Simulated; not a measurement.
System: MnHg, space group P4/mmm (No. 123).

The given structure:
```
CELL_PARAMETERS angstrom
3.28800 0.00000 0.00000
0.00000 3.28800 0.00000
0.00000 0.00000 3.31300
ATOMIC_POSITIONS crystal
Mn 0.50000 0.50000 0.50000
Hg 0.00000 0.00000 0.00000
```

How it was computed, with an electronic-structure code: fixed-spin-moment curve at fixed atoms: the total collinear moment of the cell is held, energies count from the lowest point of the curve, pressure is positive in compression; plane-wave DFT of a periodic cell. Level: PBE, collinear spin.

cell charge 0 e; exact exchange fraction 0; potentials PAW default; wave cutoff 420 eV; k mesh 12x12x12; occupation rule Gaussian; occupation width 0.1 eV.

What does the calculation give for the energy above the lowest and pressure against held cell moment? The held cell moment takes the values 0.00, 0.62, 1.25, 1.88, 2.50, 3.12, 3.75, 4.38, 5.00 μB.

The energy above the lowest is 692 meV/atom at held cell moment 0.00 μB and 308 meV/atom at 5.00 μB; the lowest computed point is at held cell moment 3.75 μB (0 meV/atom), and no other minimum shows. The pressure rises from −14.1 GPa at held cell moment 0.00 μB to 12.1 GPa at 5.00 μB, and changes sign near 3.63 μB.

```json
{"held cell moment (μB)": "0.00", "energy above the lowest (meV/atom)": "692", "pressure (GPa)": "-14.1"}
{"held cell moment (μB)": "0.62", "energy above the lowest (meV/atom)": "657", "pressure (GPa)": "-13.2"}
{"held cell moment (μB)": "1.25", "energy above the lowest (meV/atom)": "539", "pressure (GPa)": "-11.2"}
{"held cell moment (μB)": "1.88", "energy above the lowest (meV/atom)": "386", "pressure (GPa)": "-9.3"}
{"held cell moment (μB)": "2.50", "energy above the lowest (meV/atom)": "217", "pressure (GPa)": "-7.0"}
{"held cell moment (μB)": "3.12", "energy above the lowest (meV/atom)": "74", "pressure (GPa)": "-3.5"}
{"held cell moment (μB)": "3.75", "energy above the lowest (meV/atom)": "0", "pressure (GPa)": "0.9"}
{"held cell moment (μB)": "4.38", "energy above the lowest (meV/atom)": "52", "pressure (GPa)": "6.0"}
{"held cell moment (μB)": "5.00", "energy above the lowest (meV/atom)": "308", "pressure (GPa)": "12.1"}
```

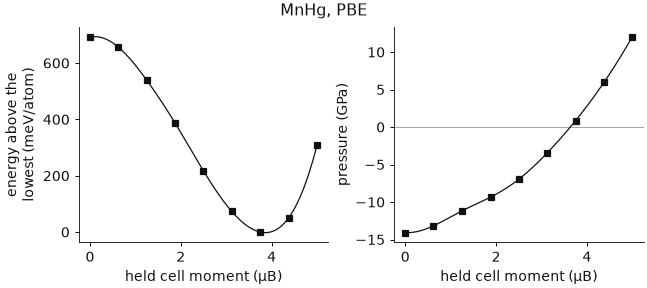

Limits of the calculation: one run started without moments; the state may not be the lowest.

Run times: 9 timed runs behind this (PBE single point; inputs of 2 atoms) took 7.6 to 28 s of wall time each (median 15 s), on one thread of Arm Neoverse V2. Launch command: `dft run input.yaml --threads 1 --pin off --max-ram 2560MiB --backend cpu --events-out ev --progress --plain --runs-dir out`. The hosts were shared, and the program was a development build.
